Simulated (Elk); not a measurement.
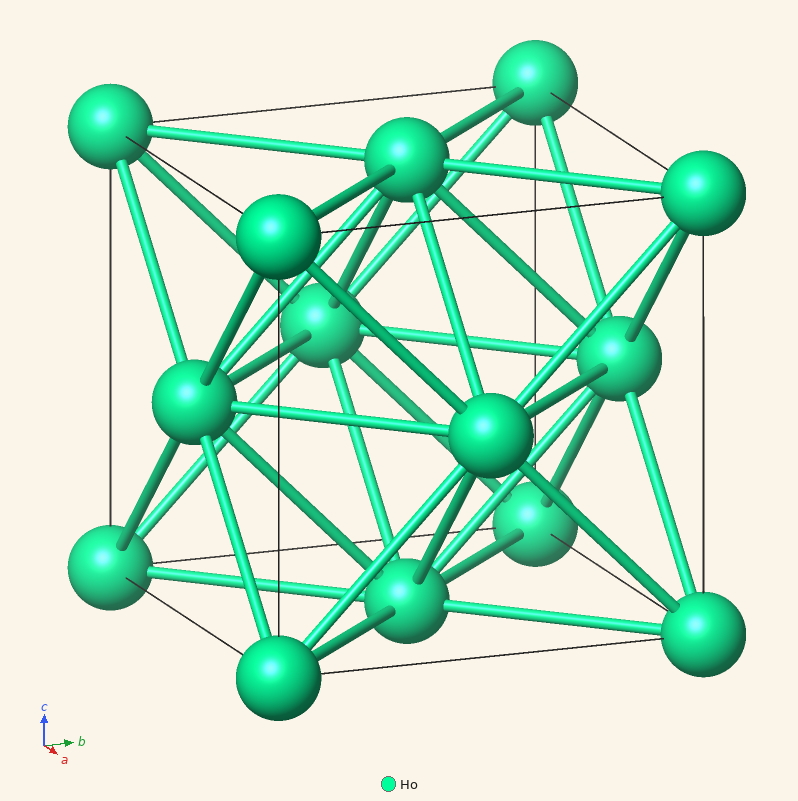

Drawn in the ball-and-stick manner and seen slightly off an axis. The wireframe shows the conventional unit cell.

How many atoms belong to the cell?

4 (holmium), counting shared atoms by their share.

What are the crystal system and the lattice centring?

Face-centred cubic.

Give the space group.

Fm-3m (No. 225), with Ho on 4a.

Give the prototype.

Face-centred cubic (Cu type).

The cell started as a structure listed in the Materials Project. Earlier steps of the study may have refined or changed the cell and positions. A calculation with Elk used it as input.

The Elk run behind this needed 2.6 min of wall time on one thread of Arm Neoverse N1. The command was `OMP_NUM_THREADS=1 elk`. The host was shared with other jobs.
